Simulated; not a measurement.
Consider ScRu.

```
CELL_PARAMETERS angstrom
3.16672 0.00000 0.00000
0.00000 3.16672 0.00000
0.00000 0.00000 3.16672
ATOMIC_POSITIONS crystal
Sc 0.50000 0.50000 0.50000
Ru 0.00000 0.00000 0.00000
```

Space group Pm-3m; computed without spin polarisation.

These are results of an electronic-structure code, DFT PBEsol, scalar-relativistic, plane waves, PAW, not measurements.

Predict the valence pseudo-density and electron localisation function between the atoms.

Sc–Ru (2.74 Å): ρ at the midpoint is about 0.29 e/Å³; the ELF is about 0.25 at the midpoint (no shared electron pair shows on this line).

Does the calculation make it a metal, or give it a gap?

It has no gap at the Fermi level at this level of theory.

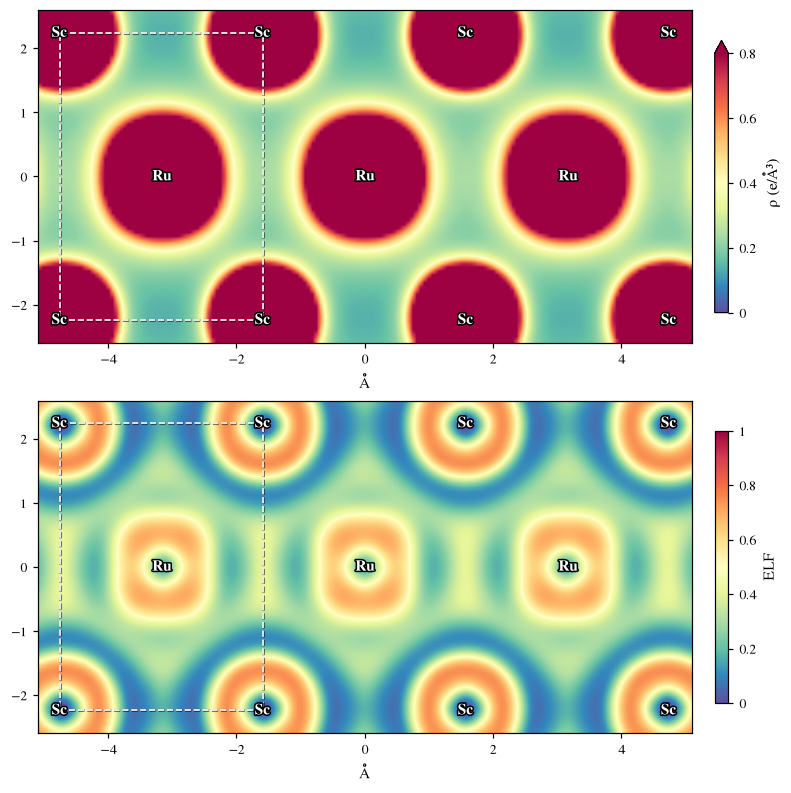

Computed valence pseudo-density and electron localisation function on the (101̄) plane of the conventional cell, in this order. 

The density is the valence pseudo-density of a PAW calculation; it isn't the true density close to the nuclei.

Run time: the PBEsol cell relaxation behind this (2 atoms in its input) needed 33 s on one thread of Intel Xeon Platinum 8259CL (Skylake/Cascade Lake), with a peak memory of 0.41 GiB. The host was shared, and the program was a development build.
